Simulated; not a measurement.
**W: a failed or faulty run and its cure**

System: W (8 atoms in the cell).
Method of run A: DFT, PBEsol, plane waves, PAW.

The structure derives from an entry of the Crystallography Open Database. Text and figures count atoms from 1; the logs count them from 0 in places.

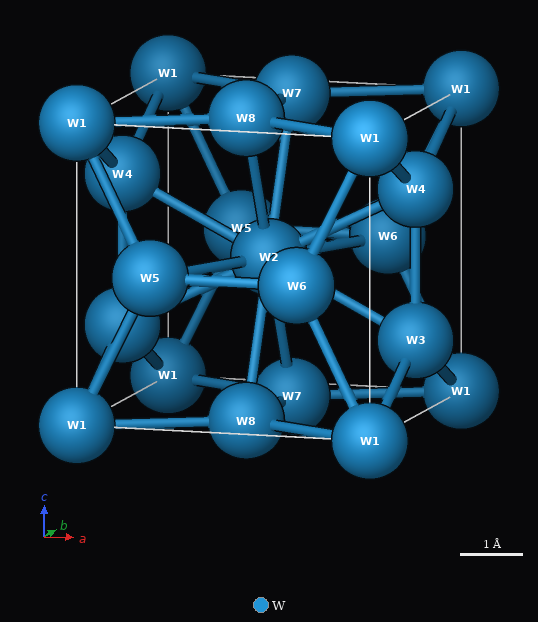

**Figure 1.** The input geometry (ball-and-stick view of the cell of the calculation, seen slightly off an axis; atoms are numbered from 1 in the order of the input).

## The input, run A
```yaml
crystal:
  lattice:
    - [5.0320434148, 0.0, 0.0]
    - [0.0, 5.0320434148, 0.0]
    - [0.0, 0.0, 5.0320434148]
  atoms:
    - { symbol: W, position: [0.0, 0.0, 0.0] }
    - { symbol: W, position: [0.5, 0.5, 0.5] }
    - { symbol: W, position: [0.0, 0.5, 0.25] }
    - { symbol: W, position: [0.0, 0.5, 0.75] }
    - { symbol: W, position: [0.25, 0.0, 0.5] }
    - { symbol: W, position: [0.75, 0.0, 0.5] }
    - { symbol: W, position: [0.5, 0.75, 0.0] }
    - { symbol: W, position: [0.5, 0.25, 0.0] }
basis:
  ecutwfc: 420
kpoints:
  mp_grid: { grid: [8, 8, 8] }
hamiltonian:
  xc: pbesol
scf:
  max_iter: 50
output:
  forces: true
  eigenvalues: true
  stress: true
```

Launched with:
```bash
dft run input.yaml --threads 2 --pin off --max-ram 5120MiB --backend cpu --events-out ev --progress --plain --runs-dir out
```

Hardware: 2 threads of Arm Neoverse V2, 24 GiB of memory available, shared host.

## Output (run A)
```
Error: YAML parse error: `scf.occupations.method` is required: fixed only where the cell keeps a band gap throughout the run, explicit beside scf.occupations.values (under evaluate: without them), else a smearing such as fermi_dirac (scf.occupations.width is optional; its entry in the input reference gives the default)
```

What went wrong, and how is the input to be mended?

Answer. A setting was made wrong on purpose: no occupation method (`scf.occupations`). The program refused the input: “YAML parse error: `scf.occupations.method` is required: fixed only where the cell keeps a band gap throughout the run, explicit beside scf.occupations.values (under evaluate: without them), else a smearing such as fermi_dirac (scf.occupations.width is optional; its entry in the input reference gives the default)”

A run of the same system that converges differs from this input as follows (lines with − go, lines with + come):
```diff
-  max_iter: 50
+  occupations: { method: gaussian, width: 0.15 }
```

## Output, shortened to warnings, some set-up lines, iterations and results (run B)
```
Basis set: ecut = 420 eV, 2517 PW (Γ), exchange–correlation on 72×72×72 points (8 copies of the dense FFT grid, shifted against one another)
Symmetry: 48 space group operations
k-points: 35 of 512
Initial density: superposition of atomic densities (neutral atoms: chi_scale 0, normalization atom), corrected by the library's trained network
[...]
SCF iter   1: F=—  HF=-82051.804556 eV  |F-HF|=—  |Δ(HF+E_count)|=         —  Δρ=5.10e-3  dr2=2.49e-2  ethr=1.77e-3  ⟨swp⟩=4.3  Hψ=8827  notcnv=0
SCF iter   2: F=—  HF=-82051.799339 eV  |F-HF|=—  |Δ(HF+E_count)|=   5.22e-3  Δρ=2.79e-3  dr2=4.87e-3  ethr=2.22e-5  ⟨swp⟩=1.5  Hψ=2789  notcnv=0
SCF iter   3: F=—  HF=-82051.798070 eV  |F-HF|=—  |Δ(HF+E_count)|=   1.27e-3  Δρ=7.66e-4  dr2=7.31e-4  ethr=4.35e-6  ⟨swp⟩=2.1  Hψ=2928  notcnv=0
SCF iter   4: F=—  HF=-82051.797928 eV  |F-HF|=—  |Δ(HF+E_count)|=   1.43e-4  Δρ=1.04e-4  dr2=5.41e-6  ethr=6.52e-7  ⟨swp⟩=2.0  Hψ=3040  notcnv=0
SCF iter   5: F=—  HF=-82051.797834 eV  |F-HF|=—  |Δ(HF+E_count)|=   9.35e-5  Δρ=1.43e-5  dr2=2.68e-7  ethr=4.83e-9  ⟨swp⟩=2.1  Hψ=3907  notcnv=0
SCF iter   6: F=-82051.797834 eV  HF=-82051.797834 eV  |F-HF|=2.58e-9  |Δ(HF+E_count)|=   2.26e-8  Δρ=1.89e-6  dr2=4.37e-9  ethr=8.93e-11  ⟨swp⟩=9.7  Hψ=9003  notcnv=0
SCF 1 converged in 6 iterations: F = -82051.797834 eV  dr2 = 4.37e-9
SCF converged after 6 iterations
Free energy (F): -82051.797834 eV
Harris-Foulkes:  -82051.797834 eV  (|F-HF|=2.58e-9)
Internal energy: -82051.773723 eV  (E = F + TS)
E sigma→0 (E₀):  -82051.785779 eV
Entropy (-TS):   -0.024111 eV (-3.014 meV/atom)
Fermi energy:    22.096452 eV
--- Per-component energies (eV) ---
  E_band       = -682.779116
  E_kinetic    = 3603.035242
  E_local      = -4897.336496  (includes V_loc(G=0)·N_el)
  E_nonlocal   = 25.520915
  E_hartree    = 1756.361033
  E_xc         = -2122.173283
  E_vxc        = -1909.593122  (∫ρ·V_xc dr)
  E_paw        = -67488.727069  (= ΣΔE_a)
  E_vpaw       = -1017.126950  (= ΣTr[D̂ρ^β])
  E_aug_tail   = -0.000538  (compensation charges beyond the density's cutoff)
  E_ewald      = -12930.227864
  E_core_change = 1.774337  (= ΣΔE_core)
  E_smearing   = -0.024111  (= −TS)
  E_closure    = 0.000000  (closes the sum)
  Σ components = -82051.797834   (vs F -82051.797834, Δ=0.00e0)
--- Forces (eV/Å), atoms counted from 1 ---
  atom   1  W      0.00000000     0.00000000     0.00000000
  atom   2  W      0.00000000    -0.00000000    -0.00000000
  atom   3  W      0.00000000     0.00000000     0.00000000
  atom   4  W      0.00000000     0.00000000     0.00000000
  atom   5  W     -0.00000000     0.00000000    -0.00000000
  atom   6  W     -0.00000000    -0.00000000     0.00000000
  atom   7  W     -0.00000000     0.00000000     0.00000000
  atom   8  W      0.00000000     0.00000000     0.00000000
  max |Σ_I F_I| component: 1.62e-17 eV/Å
--- Stress (GPa, compression-positive) ---
       -0.003435       0.000000       0.000000
       -0.000000      -0.003435      -0.000000
        0.000000      -0.000000      -0.003435
  P = ⅓ Tr σ = -0.0034 GPa (-0.034 kbar)
```

## The two runs side by side

| quantity | run A | run B |
| --- | --- | --- |
| outcome | refused | converged |
| free energy per atom (eV) | – | −10256.4747 |
| gap on the mesh (eV) | – | 0.00 |
| pressure (GPa) | – | 0.00 |
| volume per atom (Å³) | – | 15.93 |
| largest force (eV/Å) | – | 0.000 |
| SCF iterations | – | 6 |
| irreducible k-points | – | 35 |
| plane waves at Γ | – | 2517 |

Notes on run B: Spin–orbit coupling is left out, which matters for W.
